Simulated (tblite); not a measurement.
# PdCl₂: single-point calculation

The run: single-point calculation of PdCl₂ (Pnnm, 6 atoms in the cell). Method and program: GFN2-xTB tight binding on a periodic cluster of cells at the zone centre (tblite 0.8.0).

The structure derives from a Materials Project entry. The geometry comes from this level: r2scan-rvv10 (a point of a series of volumes). It belongs to a series of runs on one base structure; here: volume -6%.

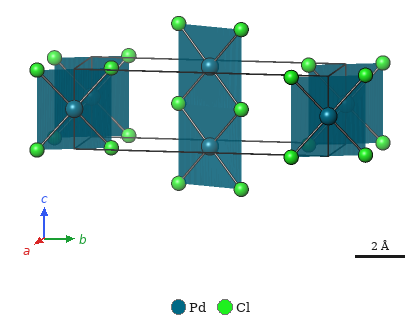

The structure (polyhedral view of the cell of the calculation, set on other vectors, seen slightly off an axis; polyhedra are completed across the faces of the cell). An atom can appear more than once, as a periodic image.

The input
```python
import json
from ase import Atoms
from ase.build import make_supercell
from ase.units import Bohr, GPa, Hartree
from tblite.interface import Calculator

atoms = Atoms(['Pd', 'Pd', 'Cl', 'Cl', 'Cl', 'Cl'],
              cell=[[3.60451662, 0.0, 0.09539671], [0.0, 3.30556555, 0.0], [-0.28107882, 0.0, 10.61749461]],
              scaled_positions=[[0.0, 0.5, 0.0], [0.5, 0.0, 0.5], [0.331237316, 0.5, 0.365446977], [0.668762684, 0.5, 0.634553023], [0.168768916, 0.0, 0.865448412], [0.831231084, 0.0, 0.134551588]],
              pbc=True)
cluster = make_supercell(atoms, [[-3, 0, 0], [0, 0, -1], [0, -3, 0]])
calc = Calculator('GFN2-xTB', cluster.numbers, cluster.positions / Bohr, lattice=cluster.cell[:] / Bohr, periodic=cluster.pbc)
calc.set('temperature', 0.02 / Hartree)
calc.set('max-iter', 150)
res = calc.singlepoint()
levels = res.get('orbital-energies') * Hartree
nv = round(res.get('orbital-occupations').sum() / 2)
cells = len(cluster) // len(atoms)
out = {'energy_per_cell': res.get('energy') * Hartree / cells, 'homo': levels[nv - 1], 'lumo': levels[nv],
       'stress': (-res.get('virial') * Hartree / cluster.get_volume() / GPa).tolist(), 'charges': res.get('charges')[:len(atoms)].tolist(), 'electrons': 2 * nv / cells}
json.dump(out, open('results.json', 'w'))
for key, value in out.items():
    print(key, value)
```

Machine: 1 thread of Arm Neoverse V1, 24 GiB of memory available, shared host.

Launched with:
```bash
python run.py
```

Log
```
------------------------------------------------------------
  cycle        total energy    energy error   density error
------------------------------------------------------------
      1     -247.2901189202  -2.4748878E+02   6.1546150E-01
      2     -247.3248107505  -3.4691830E-02   6.2877049E-01
      3     -247.8235217416  -4.9871099E-01   5.8434871E-01
      4     -247.8329680937  -9.4463521E-03   2.0533648E-01
      5     -248.2113947747  -3.7842668E-01   1.0883143E-01
      6     -248.5100091918  -2.9861442E-01   2.0792362E-02
      7     -248.5140089537  -3.9997619E-03   1.6378996E-02
      8     -248.5143503128  -3.4135909E-04   1.0095661E-02
      9     -248.5149772199  -6.2690708E-04   3.3195375E-03
     10     -248.5150628327  -8.5612803E-05   1.1449238E-03
     11     -248.5150680577  -5.2249931E-06   1.0759743E-03
     12     -248.5150735928  -5.5351004E-06   6.3434149E-05
     13     -248.5150734533   1.3946615E-07   2.2604590E-04
     14     -248.5150736276  -1.7428258E-07   9.5404495E-05
     15     -248.5150736991  -7.1497595E-08   7.0658783E-06
------------------------------------------------------------

 total:                                   3.875 sec
energy_per_cell -751.3821781444856
homo -12.326665598093948
lumo -10.456922738565057
stress [[-3.924710039522139, 8.629802898671321e-08, 0.004257567339595229], [8.629802903138834e-08, 4.715053515656317, 2.8878389081441995e-07], [0.004257567339595338, 2.887838907932892e-07, -4.09303804650922]]
charges [-0.12847066470827895, -0.12854434970502338, 0.06426446669131634, 0.06426161497534645, 0.06422866623498234, 0.0642261686821471]
electrons 48.0
```

Key numbers

```json
{"quantity": "outcome", "value": "converged"}
{"quantity": "space group (tolerance 0.01 Å)", "value": "Pnnm (58)"}
{"quantity": "electrons treated", "value": "48"}
{"quantity": "total energy", "value": "−751.3822 eV"}
{"quantity": "band gap", "value": "1.87 eV"}
{"quantity": "pressure", "value": "−1.10 GPa"}
{"quantity": "wall time", "value": "4.5 s"}
{"quantity": "peak memory", "value": "0.12 GiB"}
```
